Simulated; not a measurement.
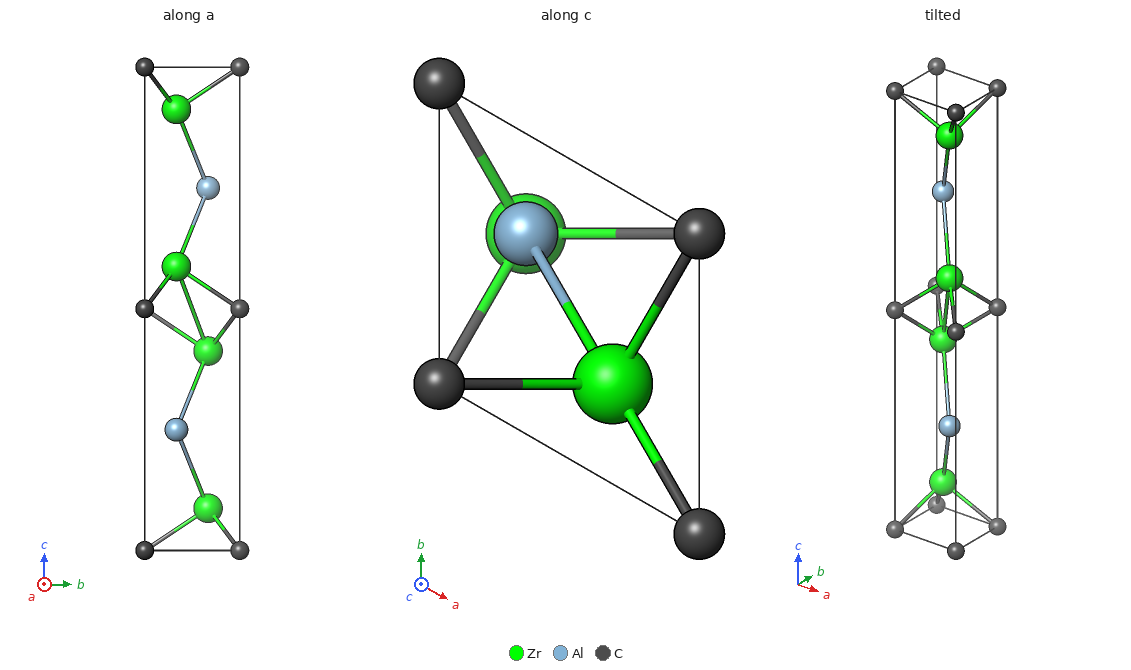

Crystal structure, ball-and-stick style, seen along the a axis, along the c axis and slightly off an axis. The lines enclose the conventional unit cell; boundary atoms appear with their images.

Sticks mark Al–Zr up to 3.45 Å, C–Zr up to 2.85 Å, Zr–Zr up to 3.22 Å (cut-off distances).

Count the atoms and give the formula.

Zr2AlC. The cell holds 4 Zr, 2 Al, 2 C, counting shared atoms by their share.

What lattice type does the structure have?

Primitive hexagonal.

Determine the space group.

P6_3/mmc (No. 194), with Zr on 4f, Al on 2d and C on 2a.

The model was built from a structure listed in the Materials Project. It was relaxed at fixed volume with DFT PBEsol, scalar-relativistic, plane waves, PAW.

At this level of theory the cell isn't at rest (compressed, at 4 GPa), so its distances can differ from those at equilibrium, the more so the softer the solid.

Time and hardware: a run of the PBEsol fixed-volume relaxation behind this (8 atoms in its input) took 55 s of wall time on 2 threads of Arm Neoverse V1, with a peak memory of 0.56 GiB. The host was shared, so the time is rough. The program was a development build.
